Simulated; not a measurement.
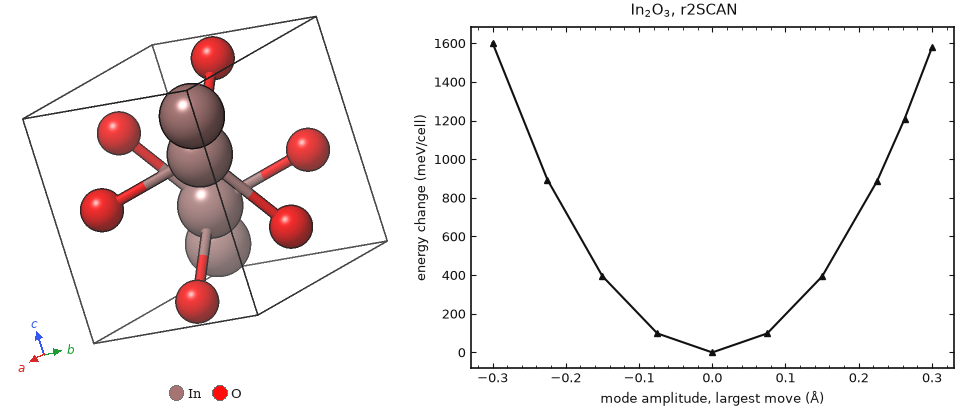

The plot gives the computed energy change against mode amplitude for In₂O₃, space group R-3c (No. 167). The cell is drawn beside the plot.

Starting cell:
```yaml
crystal:
  lattice:
    - [2.75394, 1.58999, 4.85342]
    - [-2.75394, 1.58999, 4.85342]
    - [0.00000, -3.17997, 4.85342]
  atoms:
    - { symbol: In, position: [0.35707, 0.35707, 0.35707] }
    - { symbol: In, position: [0.14293, 0.14293, 0.14293] }
    - { symbol: In, position: [0.64293, 0.64293, 0.64293] }
    - { symbol: In, position: [0.85707, 0.85707, 0.85707] }
    - { symbol: O, position: [0.54657, 0.95343, 0.25000] }
    - { symbol: O, position: [0.25000, 0.54657, 0.95343] }
    - { symbol: O, position: [0.95343, 0.25000, 0.54657] }
    - { symbol: O, position: [0.45343, 0.04657, 0.75000] }
    - { symbol: O, position: [0.75000, 0.45343, 0.04657] }
    - { symbol: O, position: [0.04657, 0.75000, 0.45343] }
```

Displacement pattern for amplitude 1 (x, y, z for each atom, in the order of the cell):
```csv
atom,x,y,z
In1,-0.09,-0.01,0.00
In2,-0.03,-0.08,0.00
In3,0.09,0.01,0.00
In4,0.03,0.08,0.00
O5,-0.88,-0.19,0.10
O6,-0.22,-0.25,-0.17
O7,-0.61,-0.79,0.07
O8,0.88,0.19,-0.10
O9,0.22,0.25,0.17
O10,0.61,0.79,-0.07
```

How it was computed, with an electronic-structure code: a normal mode of the cell frozen into a crystal at growing amplitude, by plane-wave density functional theory with PAW datasets, free energies less that of the undisturbed cell, pressure positive in compression; scalar-relativistic. Level: r2SCAN, no spin polarisation.

- wave cutoff: 500 eV
- k mesh: 6×6×6
- occupations: Gaussian
- smearing width: 0.05 eV
- k shift: (0, 0, 0) (mesh steps)
- start: relaxed

From this curve and the settings, what does the calculation give for the force along the mode, pressure and gap on the k mesh at the same points?

The force along the mode falls from 10.9 eV/Å at mode amplitude −0.3000 Å to −10.6 eV/Å at 0.3000 Å, and changes sign near 0.000 Å. The pressure goes from 7.503 GPa at mode amplitude −0.3000 Å to 7.062 GPa at 0.3000 Å, not monotonically, with a low of 0.012 GPa at 0.0000 Å. The gap on the k mesh stays open and runs from 1.661 eV at mode amplitude −0.3000 Å to 1.631 eV at 0.3000 Å, with its largest value, 1.804 eV, at 0.0000 Å.

| mode amplitude, largest move (Å) | force along the mode (eV/Å) | pressure (GPa) | gap on the k mesh (eV) |
| --- | --- | --- | --- |
| −0.3000 | 10.9 | 7.503 | 1.661 |
| −0.2250 | 8.0 | 4.201 | 1.706 |
| −0.1500 | 5.3 | 1.862 | 1.757 |
| −0.0750 | 2.6 | 0.471 | 1.782 |
| 0.0000 | 0.0 | 0.012 | 1.804 |
| 0.0750 | −2.6 | 0.464 | 1.779 |
| 0.1500 | −5.3 | 1.807 | 1.747 |
| 0.2250 | −7.9 | 4.016 | 1.703 |
| 0.2625 | −9.2 | 5.436 | 1.666 |
| 0.3000 | −10.6 | 7.062 | 1.631 |

Run times: 10 of the runs behind this (r2SCAN single point; inputs of 10 atoms) took 12 to 16 s of wall time each (median 13 s), on 2 threads of AMD EPYC 9R45 (Zen 5) or Intel Xeon Platinum 8488C (Sapphire Rapids). Launch command: `dft run input.yaml --threads 2 --pin off --max-ram 5120MiB --backend cpu --events-out ev --progress --plain --runs-dir out`. The hosts were shared, and the program was a development build.
